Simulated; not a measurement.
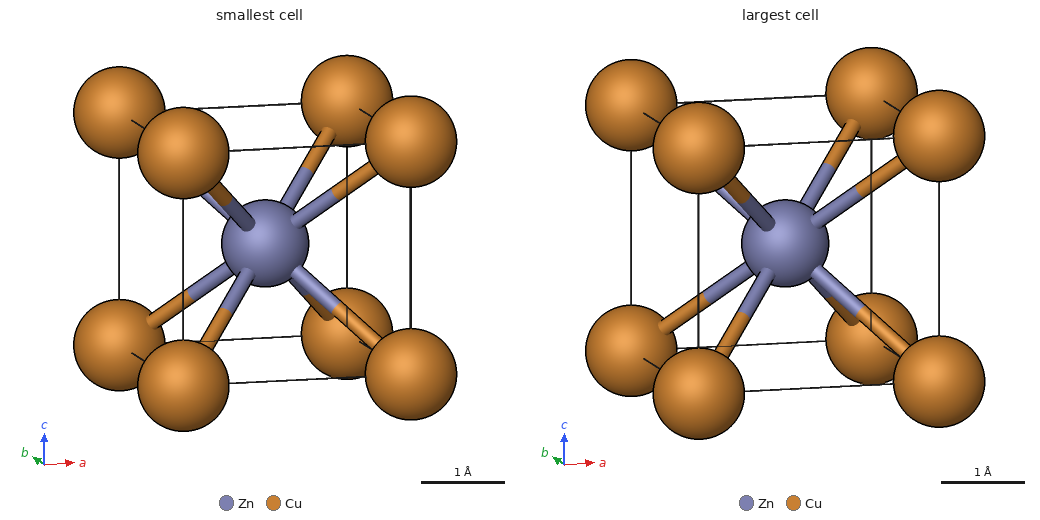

ZnCu, caesium chloride (CsCl, B2) type, space group Pm-3m (No. 221), relaxed (cell and atoms, zero pressure) with six functionals; the smallest and the largest of the relaxed conventional cells are drawn to one scale (sticks follow a distance rule). The start was a structure as deposited in the Crystallography Open Database.

Alike in all runs: unnamed code; potentials built-in PAW; cutoff 420 eV; k mesh 9 × 9 × 9 on the run's cell of 2 atoms; occupations fermi-dirac, width 0.05 eV; no spin polarisation; no spin-orbit coupling. All runs are metallic.

| level | volume (Å³/atom) | a (Å) |
| --- | --- | --- |
| PBEsol | 12.32 | 2.910 |
| RPBE | 13.55 | 3.004 |
| LDA | 11.84 | 2.871 |
| PBE | ? | ? |
| BLYP | 13.93 | 3.031 |
| revPBE | 13.41 | 2.993 |

Q: Fill in the row of PBE.

A: Volume 13.04 Å³/atom; a 2.966 Å. That is between PBEsol and revPBE in volume.

Q: Order the levels by the relaxed volume, smallest first.

A: LDA (11.84 Å³/atom), PBEsol (12.32 Å³/atom), PBE (13.04 Å³/atom), revPBE (13.41 Å³/atom), RPBE (13.55 Å³/atom), BLYP (13.93 Å³/atom). Rows within a few tenths of a per cent can't be told apart.

Caveat: the plane-wave basis is chosen anew once the cell has moved, so the energies of steps on either side of that aren't comparable.

Wall-clock times with 2 atoms in the input: PBE cell relaxation, 3 s; LDA cell relaxation, 3.7 s; PBEsol cell relaxation, 4 s; RPBE cell relaxation, 4.1 s; revPBE cell relaxation, 4.2 s; BLYP cell relaxation, 6 s. They ran on 2 threads of Arm Neoverse V1. This isn't a like-for-like benchmark. The hosts were shared, and the program was a development build.
